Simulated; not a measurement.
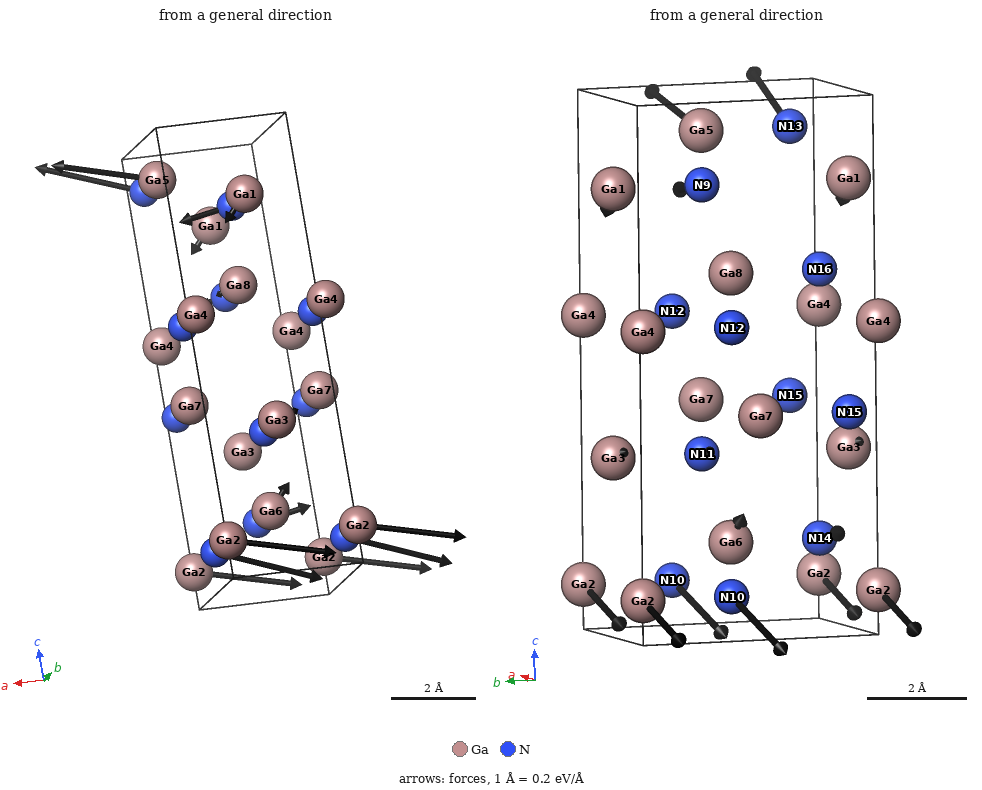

Shown here is a spheres-only view of the crystal, taken from two general directions. The simulation cell is outlined; an atom on or near a face, edge or corner is repeated at each equivalent position. The arrows are the computed forces on the atoms.

System: GaN. Method: DFT r2SCAN, scalar-relativistic, plane waves, PAW; 500 eV cutoff, k-points on an 8×5×3 grid, Gaussian smearing of 0.05 eV, no spin polarisation.

Would an optimiser stop at this geometry?

Answer. No. The atoms still feel forces of up to about 0.47 eV/Å, far above a usual threshold of 0.01 to 0.03 eV/Å.

It derives from a structure as deposited in the Crystallography Open Database. The cell was then strained or its atoms displaced on purpose. The program was used for an electronic-structure calculation on it.

Time and hardware: the r2SCAN single point behind this (16 atoms in its input) took 40 s on 2 threads of virtual AMD Turin (Zen 5), with a peak memory of 1.1 GiB. The host was shared, and the program was a development build.
